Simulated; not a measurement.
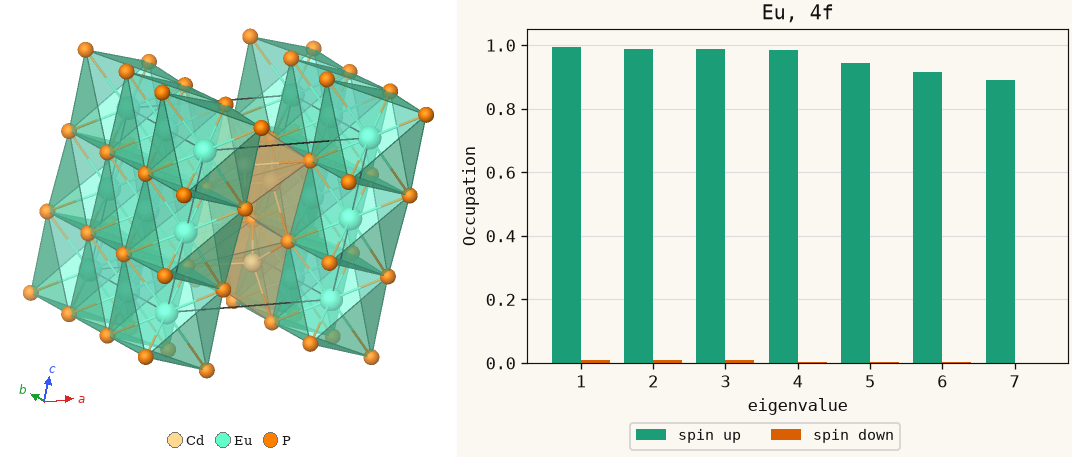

Eigenvalues of the local occupation matrix of the f shell (Löwdin-orthogonalised atomic projectors). The structure is drawn too.

System: Eu₄Cd₇P₈ (defect cell), 19 atoms in the cell.

Method: DFT PBE, scalar-relativistic, plane waves, PAW, spin-polarised, 3×3×3 k mesh.

### How many states of the shell are filled, counting eigenvalues over 0.6?

Counting eigenvalues over 0.6 as filled, Eu has 7 filled f states (f⁷), 7 up and 0 down; the eigenvalues sum to 6.7.

The run may have settled in a state above the lowest, so this need not be the ground state. Spin-orbit coupling is left out, which matters for Eu. Open shells can settle in several states, and this one need not be the lowest.

The PBE relaxation behind this (19 atoms in its input) needed 7.9 min on 8 threads of Arm Neoverse V1, with a peak memory of 3.9 GiB. The host was shared, so the time is rough. The program was a development build.
